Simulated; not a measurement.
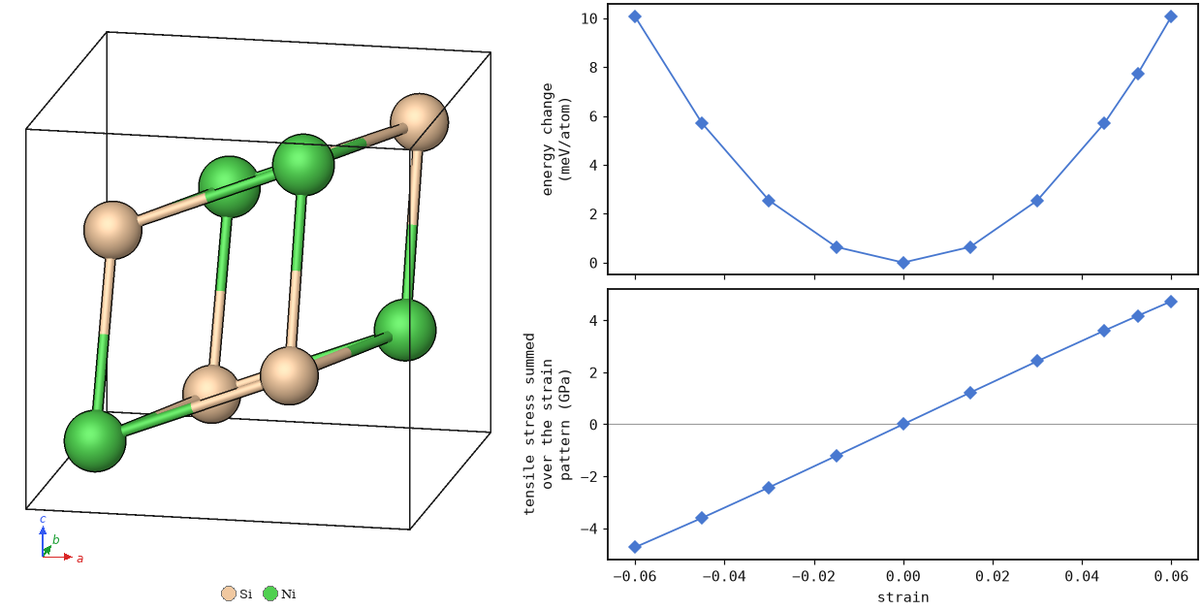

The picture above shows the energy change and tensile stress summed over the strain pattern against strain for SiNi, space group P2_13 (No. 198). The cell is drawn beside the plot.

The given structure:
```yaml
crystal:
  lattice:
    - [4.46798, 0.00000, 0.00000]
    - [0.00000, 4.46798, 0.00000]
    - [0.00000, 0.00000, 4.46798]
  atoms:
    - { symbol: Si, position: [0.84646, 0.84646, 0.84646] }
    - { symbol: Si, position: [0.65354, 0.15354, 0.34646] }
    - { symbol: Si, position: [0.34646, 0.65354, 0.15354] }
    - { symbol: Si, position: [0.15354, 0.34646, 0.65354] }
    - { symbol: Ni, position: [0.14899, 0.14899, 0.14899] }
    - { symbol: Ni, position: [0.35101, 0.85101, 0.64899] }
    - { symbol: Ni, position: [0.64899, 0.35101, 0.85101] }
    - { symbol: Ni, position: [0.85101, 0.64899, 0.35101] }
```

Calculation: homogeneous strain of a crystal along one Voigt pattern with engineering shear, fractional coordinates fixed, by plane-wave density functional theory with PAW datasets, free energies less that of the undisturbed cell; scalar-relativistic. Level: PBEsol, no spin polarisation.

wave cutoff 420 eV; k mesh 10×10×10; occupations Gaussian; smearing width 0.15 eV; k shift (0, 0, 0) (mesh steps); start relaxed; strain pattern (0, 0, 0, 0, 1, 0) (xx yy zz yz xz xy with engineering shear).

The points at strain −0.045, −0.015, 0.03 and 0.06 follow from computed ones by symmetry.

> Is the given structure stable along this path?

Yes: the energy rises on both sides of the starting structure, which is therefore a minimum along this path.

> What does the tensile stress summed over the strain pattern do across the range?

It rises from −4.733 GPa at strain −0.0600 to 4.733 GPa at 0.0600, and changes sign near 0.000.

Keep in mind: no spin polarisation, a magnetic state may lie lower.

Time and hardware: 6 of the runs behind this (PBEsol single point; inputs of 8 atoms) needed 14 to 72 s of wall time each (median 54 s), on 2 threads of Intel Xeon Platinum 8259CL (Skylake/Cascade Lake) or virtual AMD Turin (Zen 5). Launch command: `dft run input.yaml --threads 2 --pin off --max-ram 5120MiB --backend cpu --events-out ev --progress --plain --runs-dir out`. The hosts were shared, so the times are rough. The program was a development build.
